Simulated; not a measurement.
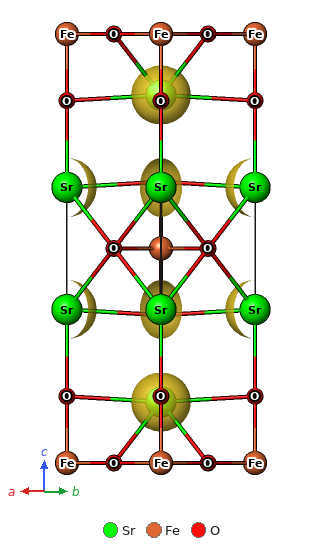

The picture shows: Sr2FeO4. Density of the Kohn–Sham states from −15.9 to −14.7 eV about the Fermi level (a separate group of bands (semicore or deep states)), scaled to one electron a cell: yellow surface at 0.06 1/Å³, in the conventional cell seen along [110].

Space group I4/mmm; the calculation finds a residual pressure of about −4 GPa at this fixed cell; spin-polarised. It comes out metallic at this level (no Hubbard term), which in such compounds can be an artefact. Net moment 3.4 μB in the 7-atom cell of the calculation; other magnetic orders weren't tried. The cell comes from a database of computed structures, not from a measurement.

Level of theory: DFT PBEsol, scalar-relativistic, plane waves, PAW.

Core electrons are frozen (PAW), so the fields are smoothed inside the atomic spheres.

```
Sr Fe O
1.0
     3.83970    0.00000    0.00000
     0.00000    3.83970    0.00000
     0.00000    0.00000   12.38165
Sr Fe O
4 2 8
Direct
  0.50000 0.50000 0.14235
  0.00000 0.00000 0.64235
  0.00000 0.00000 0.35765
  0.50000 0.50000 0.85765
  0.00000 0.00000 0.00000
  0.50000 0.50000 0.50000
  0.50000 0.50000 0.34459
  0.00000 0.00000 0.84459
  0.00000 0.00000 0.15541
  0.50000 0.50000 0.65541
  0.00000 0.50000 0.00000
  0.50000 0.00000 0.50000
  0.50000 0.00000 0.00000
  0.00000 0.50000 0.50000
```

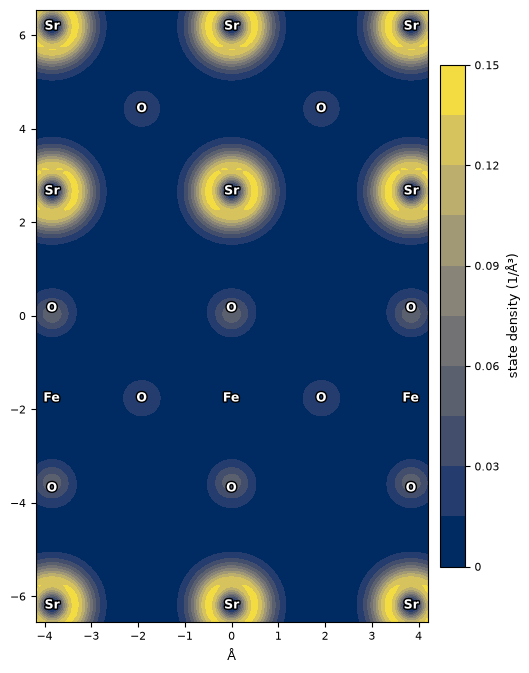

Second picture: a map on the (010) plane of the conventional cell.

> Describe these states.

Löwdin projections on the PAW files' atomic orbitals give Sr 4p (90 %) and O 2s (10 %).
In space (atomic cells sized by Bader volumes) the density divides as Sr about 85 %, O about 15 % and Fe little.
It nearly vanishes midway along the shortest Fe–O contact.
The group holds 12 electrons when full, in the cell of the calculation (7 atoms).

Run times: of two timed runs behind this (inputs of 7 atoms), the shorter took 25 s of wall time and the longer 82 s, on 2 threads of Arm Neoverse N1. Launch command: `dft run input.yaml --threads 2 --pin off --max-ram 4096MiB --backend cpu --events-out ev --progress --plain --runs-dir out`. The hosts were shared, so the times are rough. The program was a development build.
